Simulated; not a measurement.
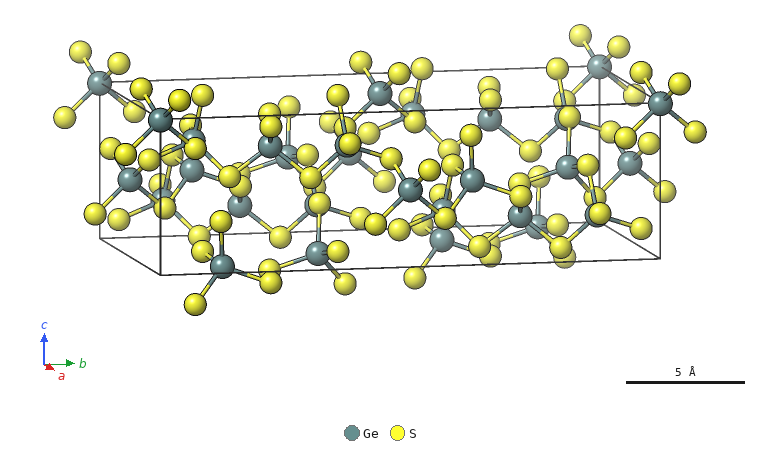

*The input geometry (ball-and-stick view of the cell 4 times as large as that of the calculation, set on its symmetry axes, seen slightly off an axis; bonded neighbours outside the cell are drawn too).*

Near neighbours in the crystal (not all of them lie inside the picture): Ge has 4 S at 2.18 to 2.20 Å; S has 2 Ge at 2.18 to 2.20 Å.

## GeS₂: geometry relaxation (part 1 of 3)

GeS₂ (Fdd2, 18 atoms in the cell), computed with DFT, PBE, plane-wave PAW, default files, scalar-relativistic, frozen cores, no spin polarisation.

Its volume is 0.94 times that of the source entry. It belongs to a series of runs on one base structure; here: volume scaled by 0.94, ions relaxed.

**Output**
```
Warning: output.stress: scf.convergence.dr2_threshold = 1e-7 eV (the SCF's general default) is looser than the 1.8e-9 eV advised for a printed stress (1e-10 eV for each atom of the cell: 18). What an SCF threshold leaves in a stress goes as its square root, and in the free energy as the threshold itself, and one threshold admits the most on a small cell: of the crystals measured, under no hybrid functional and no lock of the moments, on runs that ended without the residual-converged pass, on stresses that held no estimate of that error, the worst erred by over 100 MPa in a component at 1e-7 eV an atom and by under 5 at 1e-10. Every solve of this run answers to scf.convergence.dr2_threshold, and the tensor of one is reported: a single SCF on the reported geometry and on this run's grids (its basis.xc_grid and basis.ecutrho_ratio typed), with scf.convergence.dr2_threshold at 1.8e-9 eV or tighter, prints it and tightens no other solve. Else set scf.convergence.dr2_threshold to 1.8e-9 eV or tighter. The threshold is an SCF's pass mark: one that does not reach it within its budget of iterations ends unconverged, or closes short of it on a stop that the run arms, and scf.convergence.dr2_threshold's page says what that costs each kind of run
Engine: dft, x86_64-unknown-linux-gnu
Pseudopotentials: kind: paw
Pseudopotential: Ge, paw, valence charge 14, recommended cutoff 420 eV (normal), Ge.paw
Pseudopotential: S, paw, valence charge 6, recommended cutoff 420 eV (normal), S.paw
Functional definition: PBE
  parameter kappa = 0.804
  parameter beta = 0.06672455060314922
  exchange = pbe_x(kappa = kappa, mu = beta*pi^2/3)
  correlation = pbe_c(beta = beta)
Crystal: 18 atoms, lattice volume = 419.927 Å³
Basis set: ecut = 420 eV, 8217 PW (Γ), exchange–correlation on 160×90×180 points (8 copies of the dense FFT grid, shifted against one another)
Bands: 96, of which v1, the nominal top of the filled ones, is band 78 counted from 1 (77 counted from 0)
Symmetry: 4 space group operations
Space group: Fdd2 (ITA 43), of the structure as read, at distance tolerance 7.5e-5 Å
k-points: 46 of 216 (time reversal used)
Non-local potential: Ge, projectors of the file, l = 0: 2, l = 1: 2, l = 2: 3, l = 3: 1
Non-local potential: S, projectors of the file, l = 0: 2, l = 1: 2, l = 2: 2
PAW form: soft (Blöchl's): semilocal exchange-correlation on the pseudo side does not see the compensation charge
PAW one-centre angular grid: Ge, 590 points (default); XC on 64 Gauss nodes
PAW one-centre angular grid: S, 110 points (default); XC on 64 Gauss nodes
Initial density: superposition of atomic densities (neutral atoms: chi_scale 0, normalization atom), corrected by the library's trained network
Initial wavefunctions: pseudopotential atomic-orbital guess
Functional: x = pbe(κ = 0.804, μ = 0.2195149727645171), c = pbe(β = 0.06672455060314922)
SCF iter   1: F=—  HF=-36599.512400 eV  |F-HF|=—  |Δ(HF+E_count)|=         —  Δρ=1.61e-3  dr2=1.22e-2  ethr=1.77e-3  ⟨swp⟩=6.0  Hψ=17514  notcnv=0  defer=52
preconditioner: auto → Resta (q_TF=auto, 2.313 Å⁻¹)  ε∞=4.2  [insulator: Δε(μ)=2.530 eV  Ē_g=9.937 eV  σ=0.020 eV  W_gap=1.00  n_scr=98 (ndim 8)  ℏωp=17.8 eV  f_vac=0.099  D(μ)=0.00/eV (n_scr^D=0)  ε∞_Penn≈4.2]
SCF iter   2: F=—  HF=-36599.499199 eV  |F-HF|=—  |Δ(HF+E_count)|=   1.32e-2  Δρ=9.07e-4  dr2=2.87e-3  ethr=7.80e-6  ⟨swp⟩=2.0  Hψ=8908  notcnv=0  defer=544
SCF iter   3: F=—  HF=-36599.499731 eV  |F-HF|=—  |Δ(HF+E_count)|=   5.32e-4  Δρ=3.01e-4  dr2=2.94e-4  ethr=1.84e-6  ⟨swp⟩=2.0  Hψ=7445  notcnv=0  defer=544
SCF iter   4: F=—  HF=-36599.499621 eV  |F-HF|=—  |Δ(HF+E_count)|=   1.10e-4  Δρ=1.24e-4  dr2=5.77e-5  ethr=1.89e-7  ⟨swp⟩=2.0  Hψ=7396  notcnv=0  defer=544
SCF iter   5: F=—  HF=-36599.499651 eV  |F-HF|=—  |Δ(HF+E_count)|=   3.01e-5  Δρ=4.84e-5  dr2=1.05e-5  ethr=3.70e-8  ⟨swp⟩=2.0  Hψ=7445  notcnv=0  defer=544
SCF iter   6: F=-36599.499649 eV  HF=-36599.499649 eV  |F-HF|=4.82e-7  |Δ(HF+E_count)|=   2.19e-6  Δρ=1.39e-5  dr2=9.71e-7  ethr=6.41e-9  ⟨swp⟩=9.0  Hψ=34222  notcnv=0
SCF 1 converged in 6 iterations: F = -36599.499649 eV  dr2 = 9.71e-7
  greatest PAW one-centre occupation: 0.999 electrons in one spin orbital (limit 2), on the Ge atom at site 2 (counted from 0), in its partial waves of l = 2
relax step   1: F+E_penalty+E_count = -36599.49964929 eV  Δ(F+E_penalty+E_count) = +0.000e0 eV  max|allowed force component| = 7.189e-1 eV/Å  Δτ_max = 0.0000 Å  (6 SCF iters, dr2 threshold 1.00e-5 eV, accepted)
Initial density: handed on by an earlier stage of this run
Initial wavefunctions: those handed on with the density
iter 1 solved again at ethr=2.02e-5 eV; its pass at ethr=3.10e-3 eV (dr2=3.15e-2 eV) is discarded
SCF iter   1: F=—  HF=-36599.727828 eV  |F-HF|=—  |Δ(HF+E_count)|=         —  Δρ=3.30e-3  dr2=3.19e-2  ethr=2.02e-5  ⟨swp⟩=2.3  Hψ=15496  notcnv=0  defer=556
preconditioner: auto → Resta (q_TF=auto, 2.313 Å⁻¹)  ε∞=4.3  [insulator: Δε(μ)=2.303 eV  Ē_g=9.750 eV  σ=0.020 eV  W_gap=1.00  n_scr=98 (ndim 8)  ℏωp=17.8 eV  f_vac=0.091  D(μ)=0.00/eV (n_scr^D=0)  ε∞_Penn≈4.3]
SCF iter   2: F=—  HF=-36599.722602 eV  |F-HF|=—  |Δ(HF+E_count)|=   5.23e-3  Δρ=1.73e-3  dr2=8.19e-3  ethr=2.02e-5  ⟨swp⟩=3.0  Hψ=6329  notcnv=0  defer=556
SCF iter   3: F=—  HF=-36599.721614 eV  |F-HF|=—  |Δ(HF+E_count)|=   9.87e-4  Δρ=2.18e-4  dr2=1.82e-4  ethr=5.25e-6  ⟨swp⟩=2.0  Hψ=6258  notcnv=0  defer=556
SCF iter   4: F=—  HF=-36599.721656 eV  |F-HF|=—  |Δ(HF+E_count)|=   4.20e-5  Δρ=8.06e-5  dr2=2.98e-5  ethr=2.07e-8  ⟨swp⟩=8.0  Hψ=33217  notcnv=0
SCF iter   5: F=-36599.721648 eV  HF=-36599.721645 eV  |F-HF|=3.22e-6  |Δ(HF+E_count)|=   1.14e-5  Δρ=3.00e-5  dr2=3.72e-6  ethr=1.91e-8  ⟨swp⟩=9.0  Hψ=35790  notcnv=0
SCF 2 converged in 5 iterations: F = -36599.721648 eV  dr2 = 3.72e-6
  greatest PAW one-centre occupation: 0.998 electrons in one spin orbital (limit 2), on the Ge atom at site 3 (counted from 0), in its partial waves of l = 2
relax step   2: F+E_penalty+E_count = -36599.72164812 eV  Δ(F+E_penalty+E_count) = -2.220e-1 eV  max|allowed force component| = 1.120e-1 eV/Å  Δτ_max = 0.0489 Å  (5 SCF iters, dr2 threshold 3.23e-5 eV, accepted)
SCF iter   1: F=—  HF=-36599.733089 eV  |F-HF|=—  |Δ(HF+E_count)|=         —  Δρ=2.34e-3  dr2=9.19e-3  ethr=5.74e-5  ⟨swp⟩=4.1  Hψ=9080  notcnv=0  defer=554
preconditioner: auto → Resta (q_TF=auto, 2.313 Å⁻¹)  ε∞=4.3  [insulator: Δε(μ)=2.267 eV  Ē_g=9.718 eV  σ=0.020 eV  W_gap=1.00  n_scr=98 (ndim 8)  ℏωp=17.8 eV  f_vac=0.090  D(μ)=0.00/eV (n_scr^D=0)  ε∞_Penn≈4.3]
SCF iter   2: F=—  HF=-36599.732074 eV  |F-HF|=—  |Δ(HF+E_count)|=   1.02e-3  Δρ=1.21e-3  dr2=2.54e-3  ethr=5.89e-6  ⟨swp⟩=1.0  Hψ=5106  notcnv=0  defer=554
SCF iter   3: F=—  HF=-36599.731964 eV  |F-HF|=—  |Δ(HF+E_count)|=   1.10e-4  Δρ=1.09e-4  dr2=5.28e-5  ethr=1.63e-6  ⟨swp⟩=2.9  Hψ=7819  notcnv=0  defer=554
SCF iter   4: F=—  HF=-36599.731754 eV  |F-HF|=—  |Δ(HF+E_count)|=   2.10e-4  Δρ=4.09e-5  dr2=8.65e-6  ethr=3.39e-8  ⟨swp⟩=2.0  Hψ=7450  notcnv=0  defer=554
SCF iter   5: F=—  HF=-36599.731752 eV  |F-HF|=—  |Δ(HF+E_count)|=   1.61e-6  Δρ=1.47e-5  dr2=1.19e-6  ethr=5.54e-9  ⟨swp⟩=2.0  Hψ=7357  notcnv=0  defer=554
SCF iter   6: F=-36599.731753 eV  HF=-36599.731753 eV  |F-HF|=9.46e-8  |Δ(HF+E_count)|=   8.22e-7  Δρ=5.85e-6  dr2=2.44e-7  ethr=5.03e-10  ⟨swp⟩=8.0  Hψ=29716  notcnv=0
SCF 3 converged in 6 iterations: F = -36599.731753 eV  dr2 = 2.44e-7
relax step   3: F+E_penalty+E_count = -36599.73175324 eV  Δ(F+E_penalty+E_count) = -1.011e-2 eV  max|allowed force component| = 3.505e-2 eV/Å  Δτ_max = 0.0289 Å  (6 SCF iters, dr2 threshold 7.85e-7 eV, accepted)
SCF iter   1: F=—  HF=-36599.734725 eV  |F-HF|=—  |Δ(HF+E_count)|=         —  Δρ=2.26e-3  dr2=8.67e-3  ethr=5.58e-5  ⟨swp⟩=4.1  Hψ=9477  notcnv=0  defer=554
preconditioner: auto → Resta (q_TF=auto, 2.313 Å⁻¹)  ε∞=4.3  [insulator: Δε(μ)=2.255 eV  Ē_g=9.701 eV  σ=0.020 eV  W_gap=1.00  n_scr=98 (ndim 8)  ℏωp=17.8 eV  f_vac=0.090  D(μ)=0.00/eV (n_scr^D=0)  ε∞_Penn≈4.3]
SCF iter   2: F=—  HF=-36599.733632 eV  |F-HF|=—  |Δ(HF+E_count)|=   1.09e-3  Δρ=1.16e-3  dr2=2.31e-3  ethr=5.56e-6  ⟨swp⟩=1.0  Hψ=5106  notcnv=0  defer=554
SCF iter   3: F=—  HF=-36599.733503 eV  |F-HF|=—  |Δ(HF+E_count)|=   1.29e-4  Δρ=1.18e-4  dr2=4.97e-5  ethr=1.48e-6  ⟨swp⟩=2.6  Hψ=7034  notcnv=0  defer=554
SCF iter   4: F=—  HF=-36599.733289 eV  |F-HF|=—  |Δ(HF+E_count)|=   2.14e-4  Δρ=3.74e-5  dr2=6.93e-6  ethr=3.18e-8  ⟨swp⟩=2.0  Hψ=7450  notcnv=0  defer=554
SCF iter   5: F=—  HF=-36599.733287 eV  |F-HF|=—  |Δ(HF+E_count)|=   1.69e-6  Δρ=1.40e-5  dr2=8.62e-7  ethr=4.44e-9  ⟨swp⟩=2.0  Hψ=7450  notcnv=0  defer=554
SCF iter   6: F=—  HF=-36599.733288 eV  |F-HF|=—  |Δ(HF+E_count)|=   6.39e-7  Δρ=5.10e-6  dr2=1.39e-7  ethr=5.52e-10  ⟨swp⟩=2.0  Hψ=7450  notcnv=0  defer=554
SCF iter   7: F=-36599.733288 eV  HF=-36599.733288 eV  |F-HF|=1.11e-8  |Δ(HF+E_count)|=   1.60e-7  Δρ=1.25e-6  dr2=8.89e-9  ethr=6.41e-11  ⟨swp⟩=8.0  Hψ=25276  notcnv=0
SCF 4 converged in 7 iterations: F = -36599.733288 eV  dr2 = 8.89e-9
relax step   4: F+E_penalty+E_count = -36599.73328813 eV  Δ(F+E_penalty+E_count) = -1.535e-3 eV  max|allowed force component| = 1.736e-2 eV/Å  Δτ_max = 0.0246 Å  (7 SCF iters, accepted)
```

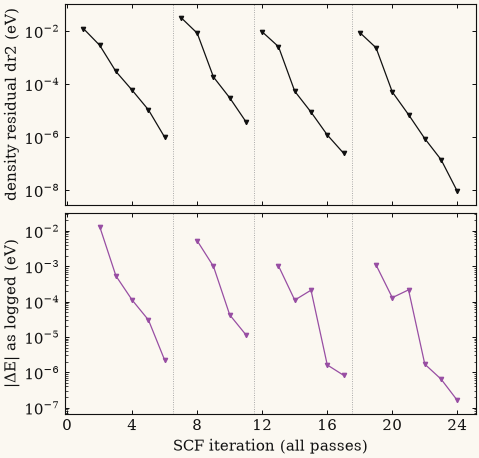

*Convergence of the self-consistent field: density residual dr2 and size of the energy change against the SCF iteration. The dotted lines part the SCF passes of the relaxation: geometry steps, rejected trials and re-solves on a re-selected basis.*

The passes take 6, 5, 6 and 7 iterations.

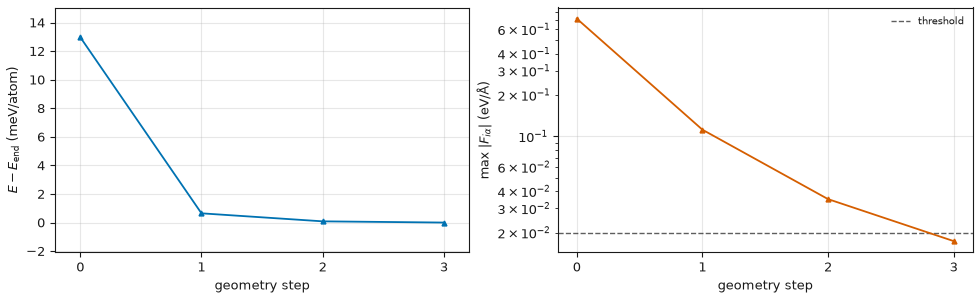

*Progress of the relaxation, step by step (the first geometry is step 0 here and step 1 in the log).*

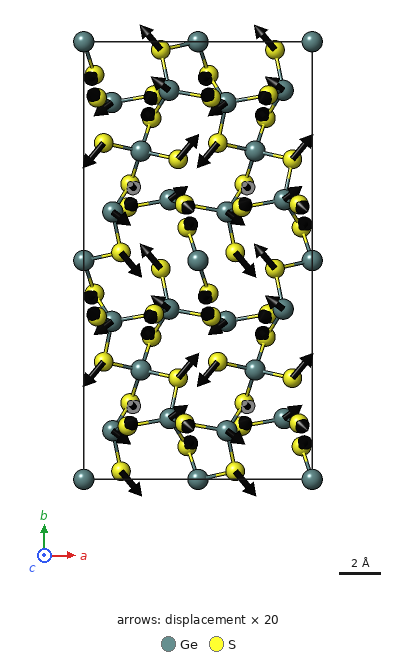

*The starting structure with the displacements as black arrows, magnified 20 times (ball-and-stick view of the cell 4 times as large as that of the calculation, set on its symmetry axes, along the c axis).*

The energy falls by 13.0 meV per atom in 3 geometry steps. Largest force component: 0.72 eV/Å at the start, 0.017 eV/Å at the end. The largest moves, 0.083 Å, are those of S11, S12, S13 and S14. Largest moves by element: S 0.083 Å, Ge 0.059 Å. The cell stays as it was. Among the contacts that change: Ge1–S11 2.200 → 2.241 Å, Ge1–S7 2.197 → 2.231 Å, Ge3–S13 2.182 → 2.213 Å, Ge3–S15 2.188 → 2.220 Å. The space group stays Fdd2 (No. 43). (Atoms are counted from 1 in the order of the input.)

```
NSCF: frozen V_eff on 46 k-points
the band table was solved once a step of the walk had ended and its energy, with any forces and stress, was formed, with the checks that follow a solve (20862 applications of the Hamiltonian). They found nothing against the state; the energy, forces and stress were not computed again (output.eigenvalues in the input reference)
SCF converged after 7 iterations
Free energy (F): -36599.733288 eV
Harris-Foulkes:  -36599.733288 eV  (|F-HF|=1.11e-8)
Internal energy: -36599.733288 eV  (E = F + TS)
E sigma→0 (E₀):  -36599.733288 eV
Fermi energy:    5.593036 eV
--- Per-component energies (eV) ---
  E_band       = -1287.273672
  E_kinetic    = 1948.345224
  E_local      = -20563.850722  (includes V_loc(G=0)·N_el)
  E_nonlocal   = 2872.074657
  E_hartree    = 8923.441455
  E_xc         = -1615.263284
  E_vxc        = -1432.379933  (∫ρ·V_xc dr)
  E_paw        = -19336.148617  (= ΣΔE_a)
  E_vpaw       = -1958.346392  (= ΣTr[D̂ρ^β])
  E_aug_tail   = 0.001886  (compensation charges beyond the density's cutoff)
  E_ewald      = -8828.333887
  E_smearing   = -0.000000  (= −TS)
  E_closure    = 0.000000  (closes the sum)
  Σ components = -36599.733288   (vs F -36599.733288, Δ=0.00e0)
--- Forces (eV/Å), atoms counted from 1 ---
  atom   1  Ge     0.00000000    -0.00000000     0.01627462
  atom   2  Ge     0.00000000     0.00000000     0.01627462
  atom   3  Ge    -0.00646272    -0.00770822     0.00787522
  atom   4  Ge     0.00646272     0.00770822     0.00787522
  atom   5  Ge     0.00646272    -0.00770822     0.00787522
  atom   6  Ge    -0.00646272     0.00770822     0.00787522
  atom   7  S      0.01340118     0.00082294    -0.01735757
  atom   8  S     -0.01340118    -0.00082294    -0.01735757
  atom   9  S     -0.01340118     0.00082294    -0.01735757
  atom  10  S      0.01340118    -0.00082294    -0.01735757
  atom  11  S      0.01254392     0.00772299    -0.00036140
  atom  12  S     -0.01254392    -0.00772299    -0.00036140
  atom  13  S     -0.01254392     0.00772299    -0.00036140
  atom  14  S      0.01254392    -0.00772299    -0.00036140
  atom  15  S      0.00439788     0.00889812     0.00170355
  atom  16  S     -0.00439788    -0.00889812     0.00170355
  atom  17  S     -0.00439788     0.00889812     0.00170355
  atom  18  S      0.00439788    -0.00889812     0.00170355
  max |Σ_I F_I| component: 1.15e-5 eV/Å
--- Stress (GPa, compression-positive) ---
        4.507960      -0.000000      -0.000000
       -0.000000       4.784730       0.000000
       -0.000000       0.000000       3.314047
  P = ⅓ Tr σ = 4.2022 GPa (42.022 kbar)
--- PAW observables at the nuclei: V_zz in 10²¹ V/m², potentials from the cell's mean, atoms counted from 1 ---
  atom   1  Ge V_zz =    -1.976396   η = 0.0797   by run symmetry: allowed   C_q = +9.3667 MHz
            electrostatic potential = -4317.180150 V   contact ρ = none
  atom   2  Ge V_zz =    -1.976396   η = 0.0797   by run symmetry: allowed   C_q = +9.3667 MHz
            electrostatic potential = -4317.180150 V   contact ρ = none
  atom   3  Ge V_zz =    -1.966625   η = 0.2486   by run symmetry: allowed   C_q = +9.3203 MHz
            electrostatic potential = -4317.249246 V   contact ρ = none
  atom   4  Ge V_zz =    -1.966625   η = 0.2486   by run symmetry: allowed   C_q = +9.3203 MHz
            electrostatic potential = -4317.249246 V   contact ρ = none
  atom   5  Ge V_zz =    -1.966625   η = 0.2486   by run symmetry: allowed   C_q = +9.3203 MHz
            electrostatic potential = -4317.249246 V   contact ρ = none
  atom   6  Ge V_zz =    -1.966625   η = 0.2486   by run symmetry: allowed   C_q = +9.3203 MHz
            electrostatic potential = -4317.249246 V   contact ρ = none
  atom   7  S  V_zz =   -18.175134   η = 0.3520   by run symmetry: allowed   C_q = +30.4994 MHz
            electrostatic potential = -1631.107390 V   contact ρ = none
  atom   8  S  V_zz =   -18.175134   η = 0.3520   by run symmetry: allowed   C_q = +30.4994 MHz
            electrostatic potential = -1631.107390 V   contact ρ = none
  atom   9  S  V_zz =   -18.175134   η = 0.3520   by run symmetry: allowed   C_q = +30.4994 MHz
            electrostatic potential = -1631.107390 V   contact ρ = none
  atom  10  S  V_zz =   -18.175134   η = 0.3520   by run symmetry: allowed   C_q = +30.4994 MHz
            electrostatic potential = -1631.107390 V   contact ρ = none
  atom  11  S  V_zz =   -19.839198   η = 0.3755   by run symmetry: allowed   C_q = +33.2919 MHz
            electrostatic potential = -1631.212256 V   contact ρ = none
  atom  12  S  V_zz =   -19.839198   η = 0.3755   by run symmetry: allowed   C_q = +33.2919 MHz
            electrostatic potential = -1631.212256 V   contact ρ = none
  atom  13  S  V_zz =   -19.839198   η = 0.3755   by run symmetry: allowed   C_q = +33.2919 MHz
            electrostatic potential = -1631.212256 V   contact ρ = none
  atom  14  S  V_zz =   -19.839198   η = 0.3755   by run symmetry: allowed   C_q = +33.2919 MHz
            electrostatic potential = -1631.212256 V   contact ρ = none
  atom  15  S  V_zz =   -18.497247   η = 0.3043   by run symmetry: allowed   C_q = +31.0399 MHz
            electrostatic potential = -1631.232414 V   contact ρ = none
  atom  16  S  V_zz =   -18.497247   η = 0.3043   by run symmetry: allowed   C_q = +31.0399 MHz
            electrostatic potential = -1631.232414 V   contact ρ = none
  atom  17  S  V_zz =   -18.497247   η = 0.3043   by run symmetry: allowed   C_q = +31.0399 MHz
            electrostatic potential = -1631.232414 V   contact ρ = none
  atom  18  S  V_zz =   -18.497247   η = 0.3043   by run symmetry: allowed   C_q = +31.0399 MHz
            electrostatic potential = -1631.232414 V   contact ρ = none
--- Band table (eV; the first three rows and the last of 46) ---
  k-point 0: bands = ["-20.0377", "-20.0360", "-20.0193", "-20.0184", "-19.9976", "-19.9971", "-19.9939", "-19.9928", "-19.9842", "-19.9812", "-19.9711", "-19.9702", "-19.9693", "-19.9687", "-19.9682", "-19.9636", "-19.9596", "-19.9576", "-19.9560", "-19.9557", "-19.9497", "-19.9453", "-19.9249", "-19.9243", "-19.9197", "-19.9195", "-19.9189", "-19.9187", "-19.9140", "-19.9140", "-10.0330", "-9.5157", "-8.9078", "-8.1399", "-8.1062", "-8.0183", "-7.5320", "-7.3385", "-7.3359", "-7.2925", "-7.2771", "-7.2708", "-3.9261", "-3.5896", "-3.5857", "-2.6025", "-2.2619", "-1.7774", "-0.7766", "-0.1962", "-0.0493", "0.8204", "0.8406", "0.8744", "1.0581", "1.0727", "1.2020", "1.5448", "1.7608", "1.9052", "2.3214", "2.3245", "2.3444", "2.4917", "2.5504", "2.7114", "2.8343", "3.4569", "3.6325", "3.9065", "3.9099", "3.9792", "4.0986", "4.2146", "4.2444", "4.2584", "4.3014", "4.3920", "6.7510", "7.0576", "7.1481", "7.3623", "7.4115", "7.4805", "8.3760", "8.6133", "8.8035", "8.8953", "9.2655", "9.2846", "9.3778", "9.6543", "9.7220", "10.0030", "10.1424", "10.1774"]
```

The run behind this (18 atoms in its input) took 62 s of wall time on 4 threads of AMD EPYC 9R45 (Zen 5), with a peak memory of 2.5 GiB. Launch command: `dft run input.yaml --threads 4 --pin off --max-ram 8192MiB --backend cpu --events-out ev --progress --plain --runs-dir out`. The host was shared with other jobs. The program was a development build.
